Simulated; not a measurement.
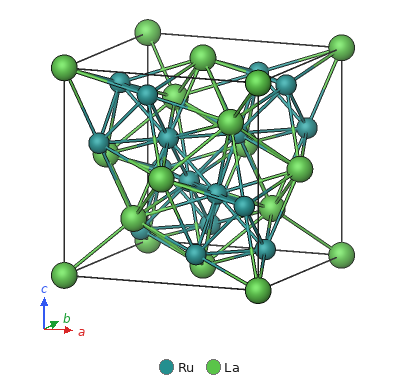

Shown here is a ball-and-stick view of the crystal, taken slightly off an axis. The conventional unit cell is drawn as a box. Cell: a = 7.74 Å, b = 7.74 Å, c = 7.74 Å, α = 90.00°, β = 90.00°, γ = 90.00°.

Shown is a structure as deposited in the Crystallography Open Database, scaled to 101.4 % of the listed volume, as it stood before any relaxation. An electronic-structure calculation with the program was run on it.

What is this?

Answer. The formula is LaRu$_{2}$. Space group Fd-3m (No. 227), lattice face-centred cubic. This arrangement goes by the name cubic Laves phase (C15, MgCu₂ type). Cell content: 8 La, 16 Ru, that is 8 formula units. Ru is surrounded by six Ru and six La (about 2.7 Å to Ru, 3.2 Å to La). Each La atom is coordinated by twelve Ru and four La (about 3.2 Å to Ru, 3.4 Å to La). The bonds build a three-dimensional framework.

Calculation details: DFT, PAW plane waves, r2SCAN, spin-orbit; a 500 eV plane-wave basis, k-points about 0.18 Å⁻¹ apart, cold smearing of 0.11 eV, no moments seeded, so the run stays non-magnetic, spinor wavefunctions.

Does it come out as a metal, or with a gap?

Answer. A metal: bands cross the Fermi level.

Give the Bader charge of each element.

Answer. La +1.32 e; Ru -0.66 e.

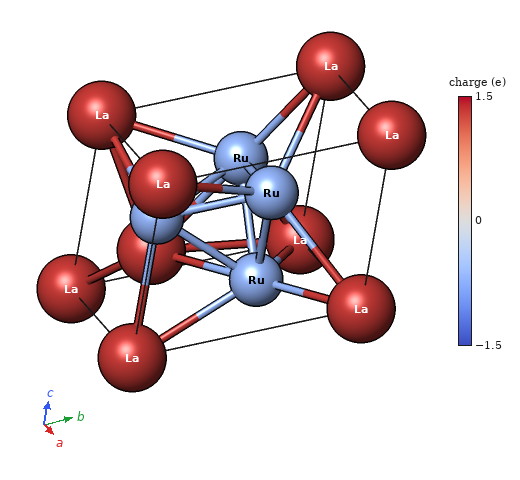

The atoms coloured by those charges. The run's cell of 6 atoms is drawn, so axes and origin can differ from the first picture.

Is the structure relaxed at this level of theory?

Answer. No. All forces vanish to within 0.01 eV/Å. The pressure is -3.5 GPa, so the cell would contract.

Run time: the run behind this (6 atoms in its input) took 3.9 min of wall time on 2 threads (processor not recorded). The program was a development build.
